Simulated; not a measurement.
```
CELL_PARAMETERS angstrom
5.48894 0.00000 0.00000
0.00000 5.48894 0.00000
0.00000 0.00000 5.48894
ATOMIC_POSITIONS crystal
Pb 0.50000 0.50000 0.50000
Cs 0.00000 0.00000 0.00000
Cl 0.50000 0.00000 0.50000
Cl 0.00000 0.50000 0.50000
Cl 0.50000 0.50000 0.00000
```

Space group Pm-3m; computed pressure about 2 GPa in this cell.

All numbers below come from an electronic-structure code, Kohn-Sham DFT of a periodic cell, PBEsol, built-in PAW.

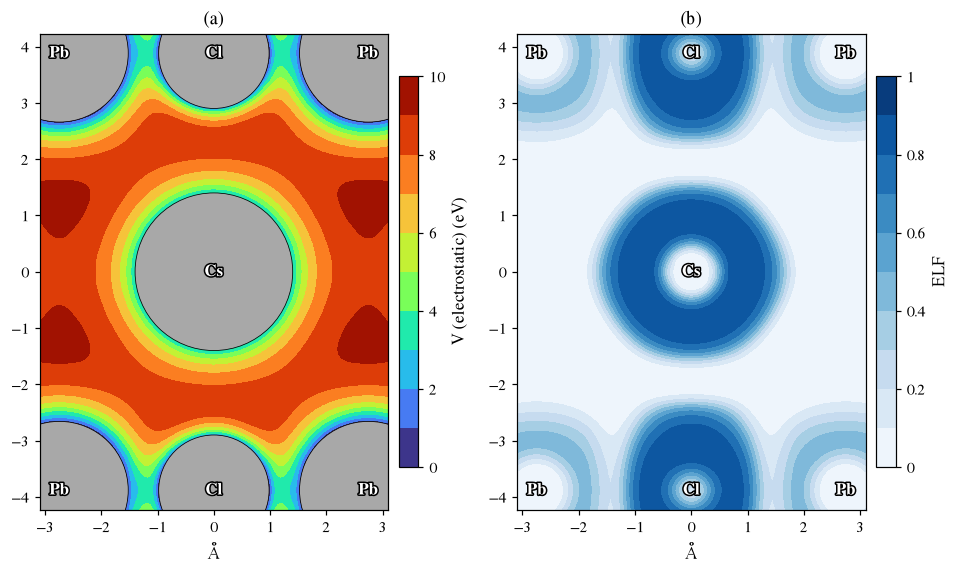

CsPbCl3. (a) electrostatic potential (local pseudopotential plus Hartree) felt by an electron; (b) ELF on the (101̄) plane of the conventional cell. Grey discs cover the atomic cores in the potential map.

In a PAW calculation such maps are meaningful between the atoms, not at the nuclei.

Interpret the plot.

Answer.
- Atoms in the plane: Pb, Cs and Cl.
- Pb–Cl (2.74 Å): the ELF peaks at about 0.85 in the valence shell of Cl, 0.8 Å from its nucleus, and drops to about 0.20 between the two atoms.
- Cs–Cl (3.88 Å): the ELF is about 0 at the midpoint; an ionic contact with no shared pair.
- The features right at Cs lie inside the PAW spheres, where the map follows smoothed inner orbitals and isn't to be read closely.
- Outside the cores the potential energy rises away from the atoms and is highest about 2.1 Å from the nearest atoms; its zero is arbitrary.

Timing: the PBEsol cell relaxation behind this (5 atoms in its input) took 3.7 s of wall time on 2 threads of AMD EPYC 9R45 (Zen 5), with a peak memory of 0.54 GiB. Launch command: `dft run input.yaml --threads 2 --pin off --max-ram 5632MiB --backend cpu --events-out ev --progress --plain --runs-dir out`. The host was shared with other jobs. The program was a development build.
